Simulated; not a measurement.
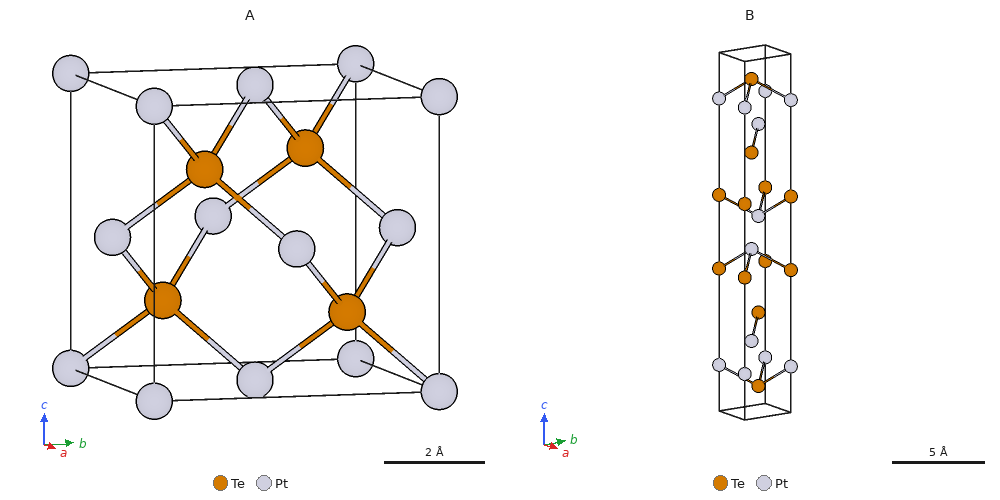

Two structures of TePt, each relaxed (cell and atoms) at zero pressure; conventional cells in solid outline, small ones repeated, each panel with its own scale. Alike in all runs: unnamed code; functional BLYP; dispersion D3(BJ); potentials built-in PAW; cutoff 420 eV; occupations fermi-dirac, width 0.05 eV; no spin polarisation; no spin-orbit coupling. The k meshes have like spacings.

Give the type and space group of each panel.

Answer. A: zinc blende type, F-43m; B: 12 atoms a cell on a rhombohedral (trigonal R) lattice, R-3m.

Which of these is lowest in energy, and how far above it do the others lie?

Answer. B, then A (+319 meV/atom), static energies at zero smearing.

Collect the results in a table.

Answer.
| panel | space group | E − E(lowest) (meV/atom) | volume (Å³/atom) |
| --- | --- | --- | --- |
| B | R-3m | 0 | 22.5 |
| A | F-43m | 319 | 26.7 |

The starts are database entries or structure types tried for this composition, and the most stable form need not be among them.

Caveat: the plane-wave basis is chosen anew once the cell has moved, so the energies of steps on either side of that aren't comparable; spin-orbit coupling is left out, which matters for Pt, if less for volumes and forces than for levels.

Timing: of two timed runs behind this (BLYP+D3(BJ) cell relaxation; inputs of 2 to 4 atoms), the shorter needed 20 s of wall time and the longer 26 s, on 2 threads of Intel Xeon Platinum 8488C (Sapphire Rapids) or Intel Xeon at 2.7 GHz. The hosts were shared, so the times are rough. The program was a development build.
